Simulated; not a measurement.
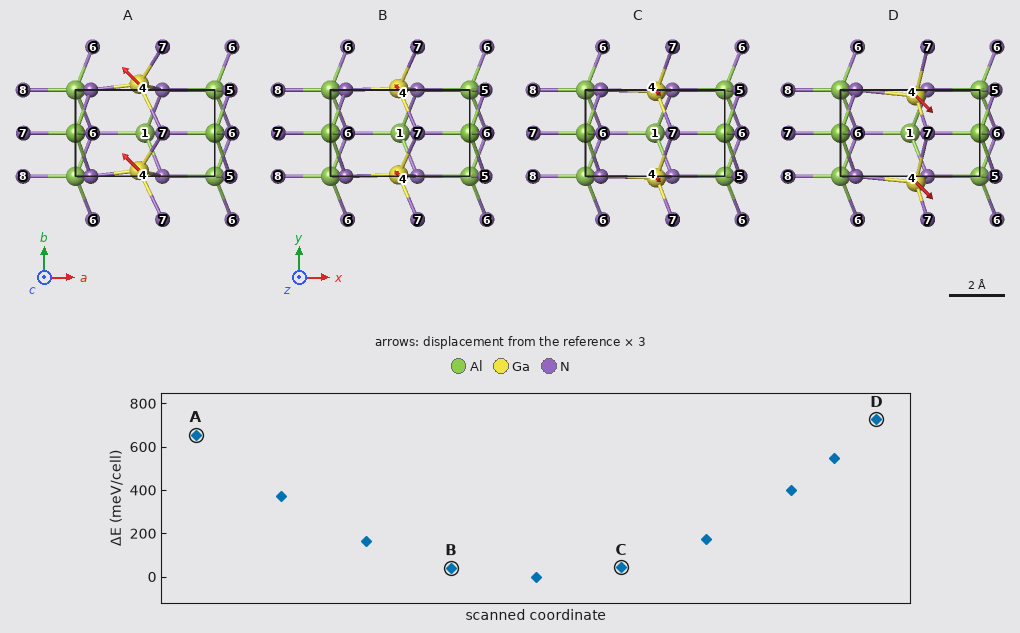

Frames of a one-coordinate scan of solid Al₃GaN₄ (Pm). Style: ball-and-stick. Shown: the cell of the calculation, along the c axis. Red arrows: displacements from the reference.

These are results of an electronic-structure code, DFT PBE, scalar-relativistic, plane waves, PAW, not measurements. Settings: plane-wave cutoff 420 eV; k-point mesh 6 × 8 × 4; occupations gaussian; smearing width 0.05 eV; no spin polarisation. Energies (free energies at the smearing named) are counted from the relaxed crystal.

Q: What is being scanned?

A: The whole Ga sublattice is shifted rigidly, along Cartesian [1 -1 0], all else fixed. In the frames the displacement is −0.30 Å (A), −0.075 Å (B), 0.075 Å (C), 0.30 Å (D). Of the computed points the lowest is at the displacement 0.00 Å, 0 meV/cell. A fit over the points gives a curvature at zero of about 15 eV/Å² per cell. The well is nearly symmetric. At the highest point the shortest interatomic distance is 1.72 Å, against 1.89 Å in the reference. The distortion takes the space group from Pm to P1.

Time and hardware: 10 of the runs behind this (PBE single point; inputs of 8 atoms) took 11 to 20 s of wall time each (median 12 s), on 2 threads of Intel Xeon at 2.7 GHz. The hosts were shared, and the program was a development build.
